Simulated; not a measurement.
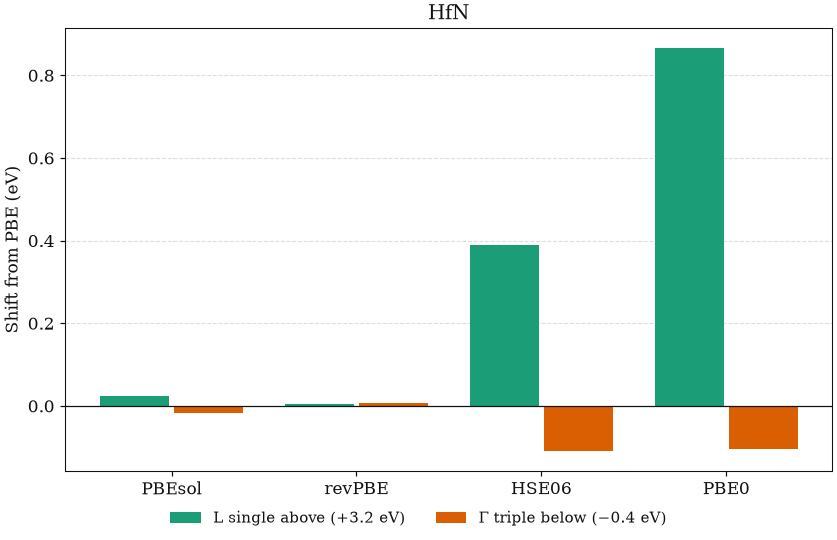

Levels near the Fermi level of rocksalt HfN, space group Fm-3m, 2 atoms in the primitive cell (cubic a = 4.512 Å), a metal, by five methods on one cell, as shifts from PBE. Each level is counted from the Fermi level of its run and named by k point, degeneracy (spin aside) and side; the legend gives its PBE energy. The cell is at 7 GPa in PBE.

Which method departs most from PBE, and how?

PBE0: it moves L single above by +0.87 eV and Γ triple below by −0.11 eV. At these levels the other methods stay within 0.39 eV of PBE.

| method | L single above (eV) | Γ triple below (eV) |
| --- | --- | --- |
| PBE | 3.22 | −0.41 |
| PBEsol | 3.24 | −0.43 |
| revPBE | 3.22 | −0.41 |
| HSE06 | 3.61 | −0.52 |
| PBE0 | 4.08 | −0.52 |

Settings. PBE: built-in PAW, 10×10×10 k mesh, 420 eV cutoff, Fermi-Dirac smearing of 0.05 eV. PBEsol: built-in PAW, 10×10×10 k mesh, 420 eV cutoff, Fermi-Dirac smearing of 0.05 eV. revPBE: built-in PAW, 10×10×10 k mesh, 420 eV cutoff, Fermi-Dirac smearing of 0.05 eV. HSE06: HSE06 with D4 dispersion, built-in PAW, 6×6×6 k mesh, 420 eV cutoff, Methfessel-Paxton smearing of 0.1 eV. PBE0: built-in PAW, 8×8×8 k mesh, 420 eV cutoff, Fermi-Dirac smearing of 0.05 eV. No run carries moments or holds spin-orbit coupling.

Spin-orbit coupling is left out, which matters for Hf. PBEsol, revPBE, HSE06 and PBE0: the PAW data sets were made with another functional. HSE06: the k mesh is coarse, so the values aren't converged, least of all with exact exchange. PBE0: the k mesh is thin for exact exchange. PBE0: unscreened exact exchange wrongly thins out the states at the Fermi level of a metal. The meshes or smearings differ, which moves the Fermi levels by some hundredths of an eV or more.

Wall time of the runs with 2 atoms in the input, where recorded: PBE single point, 1.1 s on one thread; revPBE band structure, 2 s on 2 threads; PBEsol band structure, 2 s on 2 threads; PBE0 single point, 38 s on one NVIDIA H100 GPU, with 2 threads. They ran on 1 to 2 threads of various AMD EPYC and Intel Xeon processors, plus one NVIDIA H100 GPU for one of the runs. Each time covers all that its run computed. The hosts were shared, and the program was a development build.
